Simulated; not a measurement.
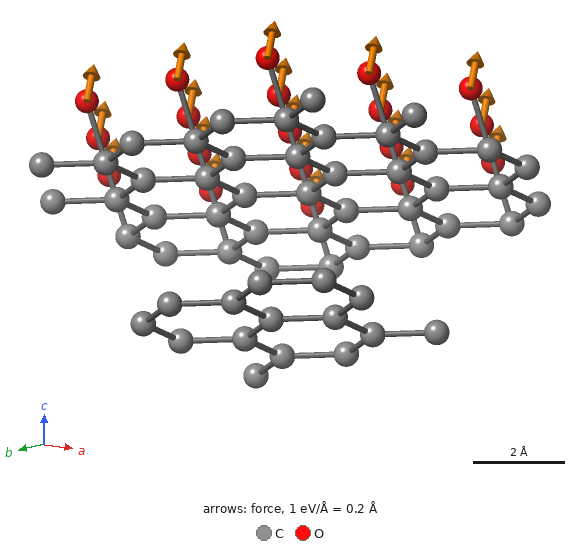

Starting geometry of a slab of composition C₈O (cut from the P6_3/mmc phase) with the computed forces as orange arrows. The picture is a ball-and-stick view of the atoms within 5.8 Å of the atom that moves most (axes of the 2 × 3 repeat of the cell, outlined in the plane, without the vacuum), seen from a free direction.

Case: O over the place (0/4, 2/4) of the surface cell, its height relaxed. The slab is the (0 0 1) face of C with O on it. 8 atoms are held fixed.

The calculation used DFT PBE+D3(BJ), scalar-relativistic, plane waves, PAW.

Input
```yaml
crystal:
  lattice:
    - [2.464979667, 0.0, 0.0]
    - [-1.2324898335, 2.1347350114, 0.0]
    - [0.0, 0.0, 29.1076495408]
  atoms:
    - { symbol: C, position: [0.0, 0.0, 0.2920194646] }
    - { symbol: C, position: [0.6666666667, 0.3333333333, 0.2920194566] }
    - { symbol: C, position: [0.0, 0.0, 0.4077696707] }
    - { symbol: C, position: [0.3333333333, 0.6666666667, 0.4077696627] }
    - { symbol: C, position: [0.0, 0.0, 0.5235198769] }
    - { symbol: C, position: [0.6666666667, 0.3333333333, 0.5235198689] }
    - { symbol: C, position: [0.0, 0.0, 0.6392700831] }
    - { symbol: C, position: [0.3333333333, 0.6666666667, 0.6392700751] }
    - { symbol: O, position: [0.0, 0.5, 0.6818705685] }
basis:
  ecutwfc: 420
kpoints:
  mp_grid: { grid: [12, 12, 1] }
hamiltonian:
  xc: pbe
  dispersion: d3bj
scf:
  occupations: { method: gaussian, width: 0.1 }
output:
  forces: true
  eigenvalues: true
  write_density: true
  write_potential: true
  elf: true
  volumetric_format: npy
relax:
  adjacent_minimum: "off"
  f_tol: 0.02
  max_steps: 25
  constraints: [{ sites: [0, 1, 2, 3, 4, 5, 6, 7] }, { site: 8, fix: xy }]
efield:
  axis: 3
  dipole_correction: true
  ramp_width: 0.04
```

Command:
```bash
dft run input.yaml --threads 2 --pin off --max-ram 5120MiB --backend cpu --events-out ev --progress --plain --runs-dir out
```

> Is this structure relaxed? If not, where do the atoms go?

It isn't relaxed: the largest force vector, on O9, is 4.96 eV/Å. The atoms end up moving mostly along the starting forces (cosine between the two patterns 0.96). The energy falls by 0.308 eV per cell of the calculation in 3 accepted moves (4 points after the start). Largest force component left free by the constraints: 4.8 eV/Å at the start, 0.00095 eV/Å at the end. 1 step only repeated the SCF at the same geometry. O9 moves most: 0.14 Å along the normal (+c). C stays in place. The lattice vectors keep their values. Near-neighbour distances that change, for instance: C8–O9 1.430 → 1.556 Å. Among the angles between lasting bonds that change: C7–C8–O9 119.8° → 117.2°.

Limits of the set-up: the periodic images lie only 2.5 Å apart, so the values are limited by the cell's size.

Timing: the PBE+D3(BJ) relaxation behind this (9 atoms in its input) took 80 s on 2 threads of Arm Neoverse V1, with a peak memory of 0.46 GiB. The host was shared with other jobs. The program was a development build.
